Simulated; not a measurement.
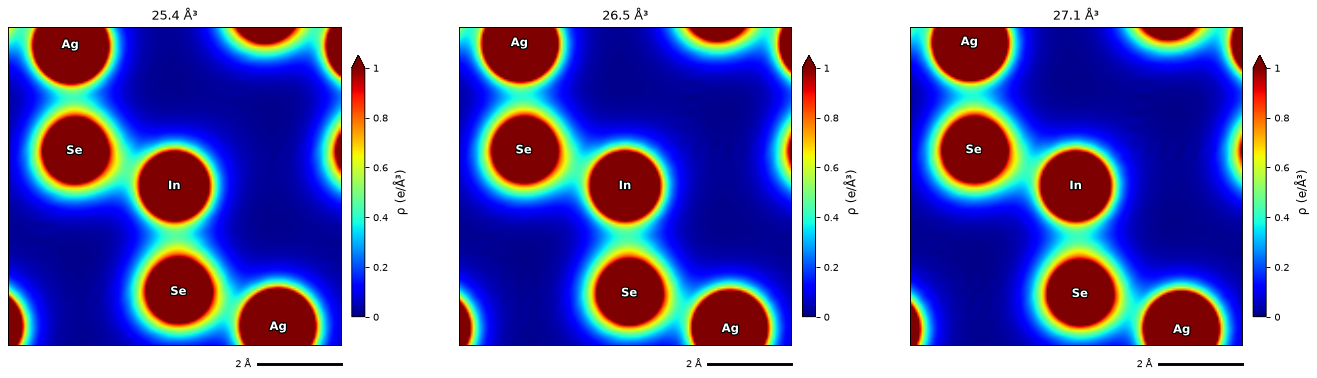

InAgSe₂. The valence pseudo-density of cells scaled evenly to different volumes (given per atom above each panel), on the (001) plane of each (indices in the axes of the cell below), at one length scale and on one colour scale.

The calculation used Kohn-Sham DFT of a periodic cell, PBE, built-in PAW.

Core electrons are frozen (PAW), and the valence fields are smoothed inside the atomic spheres.

The largest cell:

```
In Ag Se
1.0
    -3.06517    3.06517    5.87364
     3.06517   -3.06517    5.87364
     3.06517    3.06517   -5.87364
In Ag Se
2 2 4
Cartesian
  3.0652 0.0000 2.9368
  0.0000 0.0000 5.8736
  0.0000 3.0652 2.9368
  0.0000 0.0000 0.0000
  1.5326 -1.5326 4.4052
  1.5326 1.5326 7.3421
  -1.5326 1.5326 4.4052
  1.5326 1.5326 1.4684
```

| volume (Å³/atom) | Ag–Se contact in the plane (Å) | ρ at its midpoint (e/Å³) | pressure (GPa) | 
| --- | --- | --- | --- |
| 25.43 | 2.548 | 0.428 | 8.0 | 
| 25.97 | 2.566 | ? | ? | 
| 26.51 | 2.583 | 0.401 | 4.9 | 
| 27.05 | 2.601 | 0.389 | 3.5 | 
| 27.59 | 2.618 | 0.378 | 2.3 | 

Q: What values belong in the row with question marks?

A: Over the known rows ln ρ falls by 1.78 per Å of Ag–Se distance (a least-squares line), which gives 0.414 e/Å³ at 2.566 Å; the calculation gives 0.414 e/Å³. For the pressure, a straight line in volume between the neighbouring rows gives 6.5 GPa; the calculation gives 6.4.

Timing: 5 timed runs behind this (PBE single point; inputs of 8 atoms) took 28 to 29 s of wall time each (median 28 s), on 4 threads of Arm Neoverse N1. Launch command: `dft run input.yaml --threads 4 --pin off --max-ram 10240MiB --backend cpu --events-out ev --progress --plain --runs-dir out`. The hosts were shared, and the program was a development build.
